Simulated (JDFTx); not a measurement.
**TiAl: 7 runs along one coordinate**

System: TiAl (P4/mmm, 2 atoms in the cell).
Method: Kohn-Sham DFT of a periodic cell, PBEsol, PseudoDojo-SR-PBEsol-0.4.1-standard, no spin polarisation (JDFTx 1.7.0 (patched build)).

The 7 runs differ only in the geometry, by an even scaling of the cell at fixed fractional positions. The structure derives from an entry of the Crystallography Open Database.

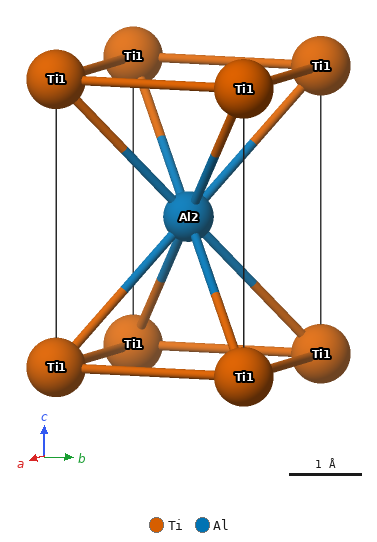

Figure 1. The structure of run 4 (ball-and-stick view of the cell of the calculation, seen slightly off an axis; atoms are numbered from 1 in the order of the input). An atom can appear more than once, as a periodic image.

**Input of run 4**
```
lattice \
    5.3617199334     0.0000000000     0.0000000000 \
    0.0000000000     5.3617199334     0.0000000000 \
    0.0000000000     0.0000000000     7.6705873125
coords-type Lattice
ion Ti     0.0000000000     0.0000000000     0.0000000000 1
ion Al     0.5000000000     0.5000000000     0.5000000000 1

ion-species pseudo/Ti.upf
ion-species pseudo/Al.upf
elec-cutoff 42 336
elec-ex-corr gga-PBEsol
kpoint-folding 9 9 7
elec-smearing Fermi 0.0018374661
elec-n-bands 13
electronic-SCF nIterations 100 energyDiffThreshold 1e-09
electronic-minimize nIterations 30 energyDiffThreshold 1e-7
forces-output-coords Cartesian

dump-name run.$VAR
dump End Ecomponents EigStats BandEigs Kpoints Forces Stress
```

Command:
```bash
jdftx -c 1 -i TiAl.in -o TiAl.out
```

Lattice vectors (Å) and fractional positions of run 4:
```
   2.837300    0.000000    0.000000
   0.000000    2.837300    0.000000
   0.000000    0.000000    4.059100
Ti  0.000000  0.000000  0.000000
Al  0.500000  0.500000  0.500000
```

Run 5 differs from it as follows:
```diff
-    5.3617199334     0.0000000000     0.0000000000 \
-    0.0000000000     5.3617199334     0.0000000000 \
-    0.0000000000     0.0000000000     7.6705873125
+    5.3972290472     0.0000000000     0.0000000000 \
+    0.0000000000     5.3972290472     0.0000000000 \
+    0.0000000000     0.0000000000     7.7213873844
```

**Results, with one run withheld**

| run | volume per atom (Å³) | free energy per atom, from the lowest run given (meV) | pressure (GPa) |
| --- | --- | --- | --- |
| 1 | 15.358 | 4.20 | 3.43 |
| 2 | 15.685 | 0.00 | 0.71 |
| 3 | 16.012 | 1.06 | −1.74 |
| 4 | 16.338 | 6.88 | −3.95 |
| 5 | 16.665 | ? | ? |
| 6 | 16.992 | 30.99 | −7.76 |
| 7 | 17.319 | 48.49 | −9.39 |

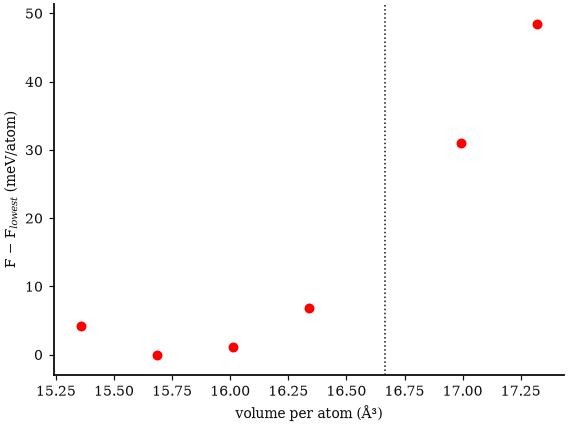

Figure 2. Free energy per atom of the runs given; the dotted line marks run 5.

Estimate the energy of run 5 from the others.

A cubic polynomial in V^(−2/3) (the Birch–Murnaghan form), fitted to the 6 runs given, misses them by at most 0.01 meV per atom. With x = V^(−2/3) − 0.15581 Å⁻², it reads F = 5.0701 − 3350 x + 5.3112e+05 x² − 37143 x³ (meV per atom). At run 5 it gives 16.99 meV per atom, and the run itself gives 17.00. The slope of the fit gives a pressure −dF/dV of −5.94 GPa there, and the run prints −5.95 GPa. The fit has its minimum at 15.778 Å³ per atom, where V d²F/dV² gives 121 GPa. Cell shape and fractional positions are held, so this is the stiffness under even scaling; the relaxed bulk modulus wasn't computed.

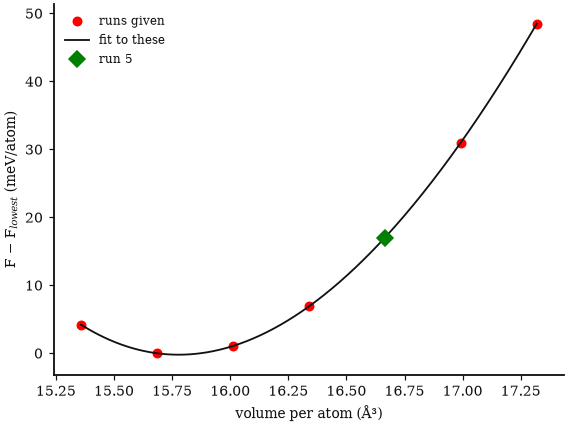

Figure 3. The fit and the withheld run.

**Some lines of the output (run 5)**
```
[...]
unit cell volume = 224.925
     Etot =      -60.4137650395056625
        F =      -60.4143871079513843
	HOMO-LUMO gap: +0.000715
	Optical gap  : +0.010277 at state 27 ( [ +0.111111 +0.222222 +0.428571 ] spin 0 )
```

Run times: 7 timed runs behind this (PBEsol equation of state; inputs of 2 atoms) took 51 to 61 s of wall time each (median 54 s), on one thread of Intel Xeon 6975P-C (Granite Rapids). The hosts were shared, so the times are rough.
